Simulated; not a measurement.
Geometry relaxation, with input and output: ScAl3

ScAl3 (16 atoms in the cell), computed with DFT PBEsol, scalar-relativistic, plane waves, PAW, no spin polarisation.

The structure derives from a Materials Project entry. It belongs to a series of runs on one base structure; here: 4 of 4 Ti sites taken by Sc, cell and atoms relaxed.

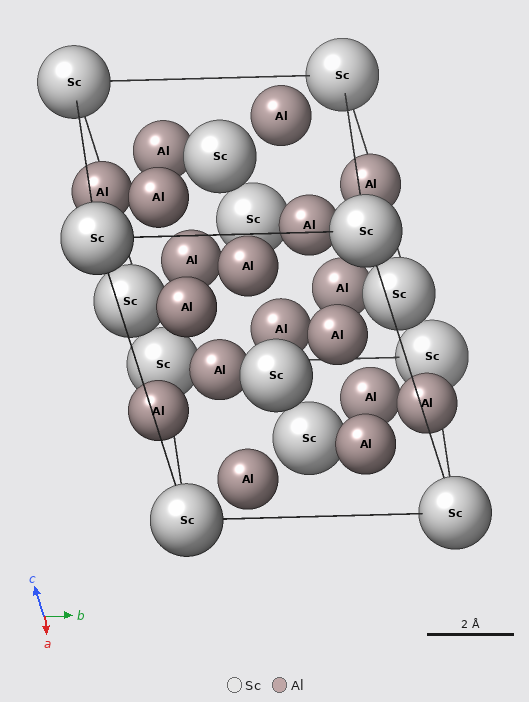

Figure 1. The structure as given in the input (spheres-only view of the cell of the calculation, seen at an oblique angle). An atom can appear more than once, as a periodic image.

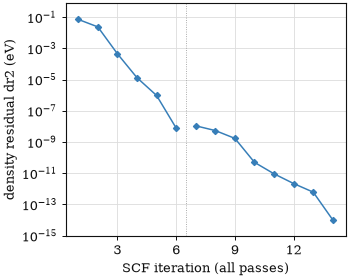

Figure 2. Convergence of the self-consistent field: density residual dr2 against the SCF iteration. The dotted lines part the SCF passes of the relaxation: geometry steps, rejected trials and re-solves on a re-selected basis. The passes take 6 and 8 iterations.

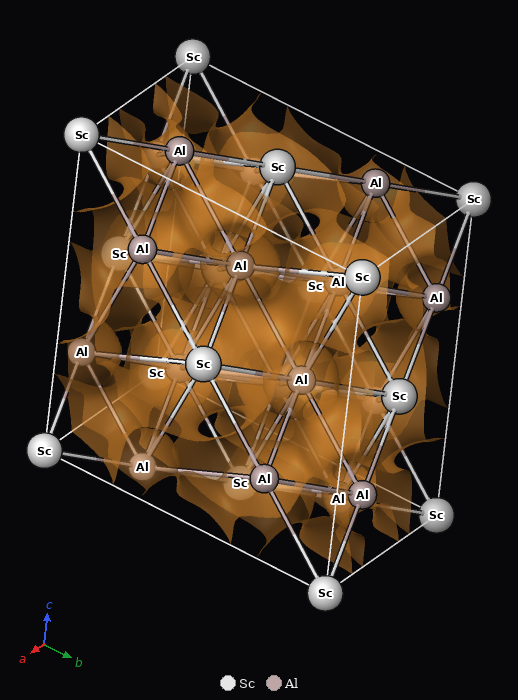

Figure 3. Isosurface of the electron localisation function at 0.55 (orange), seen slightly off an axis. Core shells and regions of very low density are left out. Sticks mark near contacts. The outline is the calculation cell. Values along some short contacts: Sc–Al (2.88 Å): the ELF is about 0.30 at the midpoint; no localised pair between them. Al–Al (2.88 Å): the ELF peaks at about 0.70 between the atoms. The plotted fields are those of the smooth pseudo-waves, so they aren't physical inside the PAW spheres.

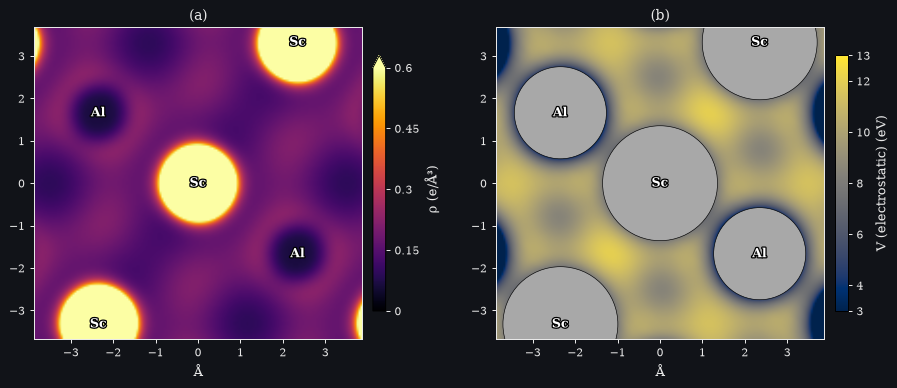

Figure 4. (a) valence electron density; (b) electrostatic potential (local pseudopotential plus Hartree) felt by an electron on the (100) plane of the calculation cell. Grey discs, where drawn, cover atomic cores. Atoms in the plane: Sc and Al. Sc–Al (2.88 Å): ρ at the midpoint is about 0.18 e/Å³. Away from the nuclei the density in this plane falls to 0.09 e/Å³ at its lowest. Outside the cores the potential energy rises away from the atoms and is highest about 2.0 Å from the nearest atoms; outside the discs it spans about 8 eV, and its zero is arbitrary.

The input and output of the run follow.

Input file:
```yaml
crystal:
  lattice:
    - [-4.0703338156, 4.0703338156, 4.0703338156]
    - [4.0703338156, -4.0703338156, 4.0703338156]
    - [4.0703338156, 4.0703338156, -4.0703338156]
  atoms:
    - { symbol: Sc, position: [0.5, 0.5, 0.0] }
    - { symbol: Sc, position: [0.0, 0.0, 0.0] }
    - { symbol: Sc, position: [0.0, 0.5, 0.5] }
    - { symbol: Sc, position: [0.5, 0.0, 0.5] }
    - { symbol: Al, position: [0.75, 0.75, 0.5] }
    - { symbol: Al, position: [0.25, 0.25, 0.5] }
    - { symbol: Al, position: [0.25, 0.75, 0.0] }
    - { symbol: Al, position: [0.75, 0.25, 0.0] }
    - { symbol: Al, position: [0.75, 0.5, 0.75] }
    - { symbol: Al, position: [0.25, 0.0, 0.75] }
    - { symbol: Al, position: [0.25, 0.5, 0.25] }
    - { symbol: Al, position: [0.75, 0.0, 0.25] }
    - { symbol: Al, position: [0.5, 0.25, 0.25] }
    - { symbol: Al, position: [0.0, 0.75, 0.25] }
    - { symbol: Al, position: [0.0, 0.25, 0.75] }
    - { symbol: Al, position: [0.5, 0.75, 0.75] }
basis:
  ecutwfc: 420
kpoints:
  mp_grid: { grid: [6, 6, 6] }
hamiltonian:
  xc: pbesol
scf:
  occupations: { method: gaussian, width: 0.1 }
output:
  forces: true
  stress: true
  eigenvalues: true
  write_density: true
  write_potential: true
  elf: true
  volumetric_format: npy
relax:
  adjacent_minimum: "off"
  f_tol: 0.015
  max_steps: 60
  cell: { stress_tol: 0.15 }
```

Launched with:
```bash
dft run input.yaml --threads 2 --pin off --max-ram 5120MiB --backend cpu --events-out ev --progress --plain --runs-dir out
```

Output:
```
Engine: dft, aarch64-unknown-linux-gnu
Pseudopotentials: kind: paw
Pseudopotential: Sc, paw, valence charge 11, recommended cutoff 420 eV (normal), Sc.paw
Pseudopotential: Al, paw, valence charge 3, recommended cutoff 420 eV (normal), Al.paw
Functional definition: PBEsol
  exchange = pbesol_x
  correlation = pbesol_c
Crystal: 16 atoms, lattice volume = 269.743 Å³
Basis set: ecut = 420 eV, 5281 PW (Γ), exchange–correlation on 96×96×96 points (8 copies of the dense FFT grid, shifted against one another)
Bands: 56, of which v1, the nominal top of the filled ones, is band 40 counted from 1 (39 counted from 0)
Symmetry: 192 space group operations
Space group: Pm-3m (ITA 221), of the structure as read, at distance tolerance 6.5e-5 Å
k-points: 16 of 216
Non-local potential: Sc, projectors of the file, l = 0: 3, l = 1: 2, l = 2: 3, l = 3: 1
Non-local potential: Al, projectors of the file, l = 0: 2, l = 1: 2, l = 2: 1
PAW form: soft (Blöchl's): semilocal exchange-correlation on the pseudo side does not see the compensation charge
PAW frozen core: Sc, regenerated for the run's functional, and the local potential with it (the file was generated under x = pbe(κ = 0.804, μ = 0.2195149727645171), c = pbe(β = 0.06672455060314922))
PAW frozen core: Al, regenerated for the run's functional, and the local potential with it (the file was generated under x = pbe(κ = 0.804, μ = 0.2195149727645171), c = pbe(β = 0.06672455060314922))
PAW one-centre angular grid: Sc, 590 points (default); XC on 64 Gauss nodes
PAW one-centre angular grid: Al, 110 points (default); XC on 64 Gauss nodes
Initial density: superposition of atomic densities (neutral atoms: chi_scale 0, normalization atom), corrected by the library's trained network
Initial wavefunctions: pseudopotential atomic-orbital guess
Functional: x = pbesol(κ = 0.804, μ = 0.12345679012345678), c = pbesol(β = 0.046)
SCF iter   1: F=—  HF=-14747.667586 eV  |F-HF|=—  |Δ(HF+E_count)|=         —  Δρ=3.11e-3  dr2=7.24e-2  ethr=1.77e-3  ⟨swp⟩=8.4  Hψ=4468  notcnv=0
preconditioner: auto → Kerker (q_TF=auto, 2.228 Å⁻¹)  [metal: Δε(μ)=0.070 eV  Ē_g=5.603 eV  σ=0.100 eV  W_gap=0.38  n_scr=54 (ndim 8)  ℏωp=15.7 eV  f_vac=0.000  D(μ)=5.45/eV (n_scr^D=42)]
SCF iter   2: F=—  HF=-14747.655677 eV  |F-HF|=—  |Δ(HF+E_count)|=   1.19e-2  Δρ=1.89e-3  dr2=2.40e-2  ethr=9.05e-5  ⟨swp⟩=1.0  Hψ=1040  notcnv=0  defer=1
SCF iter   3: F=—  HF=-14747.648720 eV  |F-HF|=—  |Δ(HF+E_count)|=   6.96e-3  Δρ=2.65e-4  dr2=4.56e-4  ethr=3.00e-5  ⟨swp⟩=2.0  Hψ=1131  notcnv=0  defer=1
SCF iter   4: F=—  HF=-14747.648611 eV  |F-HF|=—  |Δ(HF+E_count)|=   1.09e-4  Δρ=7.00e-5  dr2=1.33e-5  ethr=5.70e-7  ⟨swp⟩=2.0  Hψ=1142  notcnv=0  defer=1
SCF iter   5: F=—  HF=-14747.648582 eV  |F-HF|=—  |Δ(HF+E_count)|=   2.88e-5  Δρ=1.92e-5  dr2=9.70e-7  ethr=1.66e-8  ⟨swp⟩=2.8  Hψ=1360  notcnv=0  defer=1
SCF iter   6: F=-14747.648582 eV  HF=-14747.648582 eV  |F-HF|=1.42e-9  |Δ(HF+E_count)|=   7.57e-8  Δρ=1.77e-6  dr2=7.91e-9  ethr=1.25e-10  ⟨swp⟩=13.9  Hψ=5480  notcnv=0
SCF 1 converged in 6 iterations: F = -14747.648582 eV  dr2 = 7.91e-9
  greatest PAW one-centre occupation: 0.998 electrons in one spin orbital (limit 2), on the Sc atom at site 3 (counted from 0), in its partial waves of l = 0
relax step   1: F+E_penalty+E_count = -14747.64858172 eV  Δ(F+E_penalty+E_count) = +0.000e0 eV  max|allowed force component| = 1.191e-28 eV/Å  Δτ_max = 0.0000 Å  P = +0.105 GPa  Ω = 269.743 Å³  (6 SCF iters, dr2 threshold 1.00e-7 eV, accepted)
Initial density: handed on by an earlier stage of this run
Initial wavefunctions: pseudopotential atomic-orbital guess (no wavefunctions were taken with the density)
iter 1 solved again at ethr=3.85e-7 eV; its pass at ethr=3.10e-3 eV (dr2=3.08e-4 eV) is discarded
SCF iter   1: F=—  HF=-14747.648610 eV  |F-HF|=—  |Δ(HF+E_count)|=         —  Δρ=2.03e-6  dr2=1.10e-8  ethr=3.85e-7  ⟨swp⟩=3.0  Hψ=6171  notcnv=0
eigensolver tolerance schedule: the retry pair's looser diagonalisation over-reported the residual by 27951.88 of it (diagonalisation noise at an unbounded share of the residual, at the tolerance the schedule requests for it); recorded, not acted on — ethr = c·dr2/N_el stays at c = 1.0e-1
preconditioner: auto → Kerker (q_TF=auto, 2.228 Å⁻¹)  [metal: Δε(μ)=0.055 eV  Ē_g=5.621 eV  σ=0.100 eV  W_gap=0.29  n_scr=54 (ndim 8)  ℏωp=15.7 eV  f_vac=0.000  D(μ)=5.57/eV (n_scr^D=42)]
SCF iter   2: F=—  HF=-14747.648582 eV  |F-HF|=—  |Δ(HF+E_count)|=   2.86e-5  Δρ=1.22e-6  dr2=5.45e-9  ethr=1.38e-11  ⟨swp⟩=3.1  Hψ=1807  notcnv=0
SCF iter   3: F=—  HF=-14747.648582 eV  |F-HF|=—  |Δ(HF+E_count)|=  3.89e-10  Δρ=7.05e-7  dr2=1.72e-9  ethr=6.82e-12  ⟨swp⟩=1.0  Hψ=888  notcnv=0
iter 4 did not close the SCF: its close was put off for the readings that it lacked (scf_convergence_deferred on its scf_iter line)
SCF iter   4: F=-14747.648582 eV  HF=-14747.648582 eV  |F-HF|=4.00e-11  |Δ(HF+E_count)|=  2.40e-10  Δρ=1.05e-7  dr2=5.02e-11  ethr=2.15e-12  ⟨swp⟩=2.0  Hψ=1230  notcnv=0
iter 5 did not close the SCF: its close was put off for the readings that it lacked (scf_convergence_deferred on its scf_iter line)
SCF iter   5: F=-14747.648582 eV  HF=-14747.648582 eV  |F-HF|=0.00e0  |Δ(HF+E_count)|=  7.28e-12  Δρ=4.27e-8  dr2=9.20e-12  ethr=1.00e-12  ⟨swp⟩=1.0  Hψ=888  notcnv=0
iter 6 did not close the SCF: its close was put off for the readings that it lacked (scf_convergence_deferred on its scf_iter line)
SCF iter   6: F=-14747.648582 eV  HF=-14747.648582 eV  |F-HF|=3.64e-12  |Δ(HF+E_count)|=  3.64e-12  Δρ=2.04e-8  dr2=2.19e-12  ethr=1.00e-12  ⟨swp⟩=1.0  Hψ=888  notcnv=0
iter 7 did not close the SCF: its close was put off for the readings that it lacked (scf_convergence_deferred on its scf_iter line)
SCF iter   7: F=-14747.648582 eV  HF=-14747.648582 eV  |F-HF|=1.82e-12  |Δ(HF+E_count)|=  3.64e-12  Δρ=1.09e-8  dr2=6.18e-13  ethr=1.00e-12  ⟨swp⟩=1.0  Hψ=888  notcnv=0
SCF iter   8: F=-14747.648582 eV  HF=-14747.648582 eV  |F-HF|=5.46e-12  |Δ(HF+E_count)|=  3.64e-12  Δρ=1.35e-9  dr2=1.02e-14  ethr=1.00e-12  ⟨swp⟩=4.4  Hψ=2644  notcnv=0
SCF 2 converged in 8 iterations: F = -14747.648582 eV  dr2 = 1.02e-14
relax step   2: F+E_penalty+E_count = -14747.64858172 eV  Δ(F+E_penalty+E_count) = -9.259e-10 eV  max|allowed force component| = 1.423e-28 eV/Å  Δτ_max = 0.0000 Å  P = +0.105 GPa  Ω = 269.743 Å³  stress off target by 1.05e-1 GPa  SCF on the basis re-selected at this cell (its energy is not comparable with the rows above)  (8 SCF iters)
basis re-selected at this cell: Δ(F+E_penalty+E_count) = -9.259e-10 eV, ΔP = +0.000 GPa vs the last step (what re-selecting the basis moved, of the pressure what is left beyond the Pulay correction that the steps carried, after the strain that the cell walked since its last selection, with what the two solves' SCF thresholds leave and, on support functions, any second-order correction that the steps lacked; it is no measure of the basis error at this ecutwfc). This SCF's stress stands 1.05e-1 GPa from its target on what of the cell is left free (relax.cell.stress_tol is 1.50e-1 GPa) and its largest allowed force component is 1.42e-28 eV/Å (relax.f_tol is 1.50e-2 eV/Å): within both
SCF converged after 8 iterations
Free energy (F): -14747.648582 eV
Harris-Foulkes:  -14747.648582 eV  (|F-HF|=5.46e-12)
Internal energy: -14747.620747 eV  (E = F + TS)
E sigma→0 (E₀):  -14747.634664 eV
Entropy (-TS):   -0.027835 eV (-1.740 meV/atom)
Fermi energy:    9.328569 eV
--- Per-component energies (eV) ---
  E_band       = -489.959651
  E_kinetic    = 1335.976755
  E_local      = -4009.908716  (includes V_loc(G=0)·N_el)
  E_nonlocal   = 465.067136
  E_hartree    = 1553.170786
  E_xc         = -893.744250
  E_vxc        = -874.209173  (∫ρ·V_xc dr)
  E_paw        = -9189.182605  (= ΣΔE_a)
  E_vpaw       = -513.227236  (= ΣTr[D̂ρ^β])
  E_aug_tail   = 0.000005  (compensation charges beyond the density's cutoff)
  E_ewald      = -4009.745627
  E_core_change = 0.745768  (= ΣΔE_core)
  E_smearing   = -0.027835  (= −TS)
  E_closure    = 0.000000  (closes the sum)
  Σ components = -14747.648582   (vs F -14747.648582, Δ=0.00e0)
--- Forces (eV/Å), atoms counted from 1 ---
  atom   1  Sc     0.00000000    -0.00000000     0.00000000
  atom   2  Sc     0.00000000    -0.00000000    -0.00000000
  atom   3  Sc     0.00000000    -0.00000000    -0.00000000
  atom   4  Sc     0.00000000    -0.00000000     0.00000000
  atom   5  Al     0.00000000    -0.00000000    -0.00000000
  atom   6  Al    -0.00000000    -0.00000000    -0.00000000
  atom   7  Al    -0.00000000    -0.00000000    -0.00000000
  atom   8  Al     0.00000000    -0.00000000    -0.00000000
  atom   9  Al     0.00000000    -0.00000000     0.00000000
  atom  10  Al     0.00000000    -0.00000000    -0.00000000
  atom  11  Al    -0.00000000     0.00000000    -0.00000000
  atom  12  Al    -0.00000000     0.00000000    -0.00000000
  atom  13  Al    -0.00000000     0.00000000    -0.00000000
  atom  14  Al     0.00000000     0.00000000     0.00000000
  atom  15  Al     0.00000000     0.00000000    -0.00000000
  atom  16  Al    -0.00000000    -0.00000000     0.00000000
  max |Σ_I F_I| component: 2.30e-28 eV/Å
--- Stress (GPa, compression-positive) ---
        0.104826      -0.000000       0.000000
       -0.000000       0.104826       0.000000
       -0.000000       0.000000       0.104826
  P = ⅓ Tr σ = 0.1048 GPa (1.048 kbar)
--- Band table (eV; the first three rows and the last of 16) ---
  k-point 0: bands = ["-39.3964", "-39.3936", "-39.3936", "-39.3936", "-18.2314", "-18.2314", "-18.2314", "-18.2314", "-18.2314", "-18.2314", "-18.2011", "-18.2011", "-18.2011", "-18.1957", "-18.1957", "-18.1957", "-0.7669", "2.5233", "2.5233", "2.5233", "3.6737", "3.6737", "3.6737", "3.6737", "3.6737", "3.6737", "4.9218", "4.9218", "4.9218", "6.6714", "6.6714", "7.5044", "7.5044", "7.5044", "8.7648", "8.7648", "8.7648", "8.7648", "8.7648", "8.7648", "10.5209", "10.5209", "10.5209", "10.5333", "10.6148", "10.6148", "10.6148", "10.6914", "10.6914", "10.6914", "11.4010", "11.4010", "11.4010", "11.8389", "11.8389", "11.8389"]
  k-point 1: bands = ["-39.3962", "-39.3938", "-39.3936", "-39.3936", "-18.2314", "-18.2314", "-18.2297", "-18.2294", "-18.2289", "-18.2289", "-18.2034", "-18.2031", "-18.2007", "-18.1980", "-18.1980", "-18.1961", "-0.6377", "2.0350", "2.3498", "2.3498", "3.4453", "3.4453", "3.7415", "3.7697", "4.0411", "4.0411", "5.3315", "5.3315", "5.5919", "5.9995", "6.3087", "7.5216", "7.5394", "8.2995", "8.3389", "8.3389", "8.5063", "8.5924", "8.5924", "8.8517", "9.7016", "9.7016", "10.4230", "10.4432", "10.5412", "10.7798", "10.9733", "11.1196", "11.1607", "11.2182", "11.2182", "11.5918", "11.7619", "11.7619", "11.7779", "11.7779"]
  k-point 2: bands = ["-39.3957", "-39.3943", "-39.3936", "-39.3936", "-18.2315", "-18.2315", "-18.2247", "-18.2238", "-18.2221", "-18.2221", "-18.2096", "-18.2087", "-18.2043", "-18.2043", "-18.1997", "-18.1970", "-0.2565", "1.1600", "2.1247", "2.1247", "3.1520", "3.1520", "4.0570", "4.1034", "4.8275", "4.8275", "5.1885", "5.5138", "6.1418", "6.1418", "6.7892", "7.2573", "7.2573", "7.5972", "7.7613", "8.0322", "8.0322", "8.0930", "9.1056", "9.4022", "9.4022", "9.4255", "9.8154", "9.8970", "9.9823", "11.1180", "11.2402", "11.2402", "11.2428", "11.4992", "11.7515", "11.7515", "11.9126", "12.1816", "12.7049", "12.7049"]
  k-point 15: bands = ["-39.3949", "-39.3949", "-39.3949", "-39.3923", "-18.2364", "-18.2364", "-18.2364", "-18.2267", "-18.2267", "-18.2267", "-18.1984", "-18.1984", "-18.1984", "-18.1984", "-18.1984", "-18.1984", "1.1213", "1.1213", "1.1213", "1.9536", "1.9536", "1.9536", "4.5032", "4.5032", "4.5032", "4.7984", "6.3537", "6.3537", "6.3537", "7.5815", "7.5815", "7.5815", "7.5815", "7.5815", "7.5815", "7.8008", "7.8008", "7.8008", "10.2550", "10.2550", "10.2550", "10.2585", "10.3351", "10.3351", "10.3351", "10.3351", "10.3351", "10.3351", "10.6542", "10.6542", "10.6542", "10.9591", "10.9591", "10.9591", "11.5041", "11.5041"]
--- Relaxed structure (1 steps of the walk, 1 accepted, 1 SCFs on fresh bases) ---
  F+E_penalty+E_count = -14747.64858172 eV   max|allowed force component| = 1.423e-28 eV/Å   (the final SCF, on the basis selected at the relaxed cell)
  cell:  # Å, volume = 269.7429 Å³
    - [-4.0703338156, 4.0703338156, 4.0703338156]
    - [4.0703338156, -4.0703338156, 4.0703338156]
    - [4.0703338156, 4.0703338156, -4.0703338156]
  atoms:
    - { symbol: Sc, position: [0.5, 0.5, 0.0] }
    - { symbol: Sc, position: [0.0, 0.0, 0.0] }
    - { symbol: Sc, position: [0.0, 0.5, 0.5] }
    - { symbol: Sc, position: [0.5, 0.0, 0.5] }
    - { symbol: Al, position: [0.75, 0.75, 0.5] }
    - { symbol: Al, position: [0.25, 0.25, 0.5] }
    - { symbol: Al, position: [0.25, 0.75, 0.0] }
    - { symbol: Al, position: [0.75, 0.25, 0.0] }
    - { symbol: Al, position: [0.75, 0.5, 0.75] }
    - { symbol: Al, position: [0.25, 0.0, 0.75] }
    - { symbol: Al, position: [0.25, 0.5, 0.25] }
    - { symbol: Al, position: [0.75, 0.0, 0.25] }
    - { symbol: Al, position: [0.5, 0.25, 0.25] }
    - { symbol: Al, position: [0.0, 0.75, 0.25] }
    - { symbol: Al, position: [0.0, 0.25, 0.75] }
    - { symbol: Al, position: [0.5, 0.75, 0.75] }
```

Trajectory as extended XYZ (Å, eV, eV/Å), 2 frames, from step=1 to step=2:
```
16
Lattice="-4.0703 4.0703 4.0703 4.0703 -4.0703 4.0703 4.0703 4.0703 -4.0703" Properties=species:S:1:pos:R:3:forces:R:3 step=1 energy=-14747.64858 pressure_GPa=0.10
Sc    0.0000    0.0000    4.0703    0.0000   0.0000   0.0000
Sc    0.0000    0.0000    0.0000    0.0000   0.0000   0.0000
Sc    4.0703    0.0000    0.0000    0.0000   0.0000   0.0000
Sc    0.0000    4.0703    0.0000    0.0000   0.0000   0.0000
Al    2.0352    2.0352    4.0703    0.0000   0.0000   0.0000
Al    2.0352    2.0352    0.0000    0.0000   0.0000   0.0000
Al    2.0352   -2.0352    4.0703    0.0000   0.0000   0.0000
Al   -2.0352    2.0352    4.0703    0.0000   0.0000   0.0000
Al    2.0352    4.0703    2.0352    0.0000   0.0000   0.0000
Al    2.0352    4.0703   -2.0352    0.0000   0.0000   0.0000
Al    2.0352    0.0000    2.0352    0.0000   0.0000   0.0000
Al   -2.0352    4.0703    2.0352    0.0000   0.0000   0.0000
Al    0.0000    2.0352    2.0352    0.0000   0.0000   0.0000
Al    4.0703   -2.0352    2.0352    0.0000   0.0000   0.0000
Al    4.0703    2.0352   -2.0352    0.0000   0.0000   0.0000
Al    4.0703    2.0352    2.0352    0.0000   0.0000   0.0000
16
Lattice="-4.0703 4.0703 4.0703 4.0703 -4.0703 4.0703 4.0703 4.0703 -4.0703" Properties=species:S:1:pos:R:3:forces:R:3 step=2 energy=-14747.64858 pressure_GPa=0.10
Sc    0.0000    0.0000    4.0703    0.0000   0.0000   0.0000
Sc    0.0000    0.0000    0.0000    0.0000   0.0000   0.0000
Sc    4.0703    0.0000    0.0000    0.0000   0.0000   0.0000
Sc    0.0000    4.0703    0.0000    0.0000   0.0000   0.0000
Al    2.0352    2.0352    4.0703    0.0000   0.0000   0.0000
Al    2.0352    2.0352    0.0000    0.0000   0.0000   0.0000
Al    2.0352   -2.0352    4.0703    0.0000   0.0000   0.0000
Al   -2.0352    2.0352    4.0703    0.0000   0.0000   0.0000
Al    2.0352    4.0703    2.0352    0.0000   0.0000   0.0000
Al    2.0352    4.0703   -2.0352    0.0000   0.0000   0.0000
Al    2.0352    0.0000    2.0352    0.0000   0.0000   0.0000
Al   -2.0352    4.0703    2.0352    0.0000   0.0000   0.0000
Al    0.0000    2.0352    2.0352    0.0000   0.0000   0.0000
Al    4.0703   -2.0352    2.0352    0.0000   0.0000   0.0000
Al    4.0703    2.0352   -2.0352    0.0000   0.0000   0.0000
Al    4.0703    2.0352    2.0352    0.0000   0.0000   0.0000
```

Results in brief:

- outcome: converged
- space group (tolerance 0.01 Å): Pm-3m (221)
- electrons treated: 80
- free energy: −14747.6486 eV
- Fermi energy: 9.329 eV
- gap on the k-point mesh: none (metallic)
- pressure: 0.10 GPa
- final volume: 269.74 Å³
- largest force (length of the vector) at the end: under 0.001 eV/Å
- final cell: a = 7.050 Å, b = 7.050 Å, c = 7.050 Å, α = 109.47°, β = 109.47°, γ = 109.47°
- hardware: 2 threads of Arm Neoverse V1, 24 GiB of memory available, shared host
- wall time: 22 s (CPU time 43 s)
- peak memory: 0.68 GiB
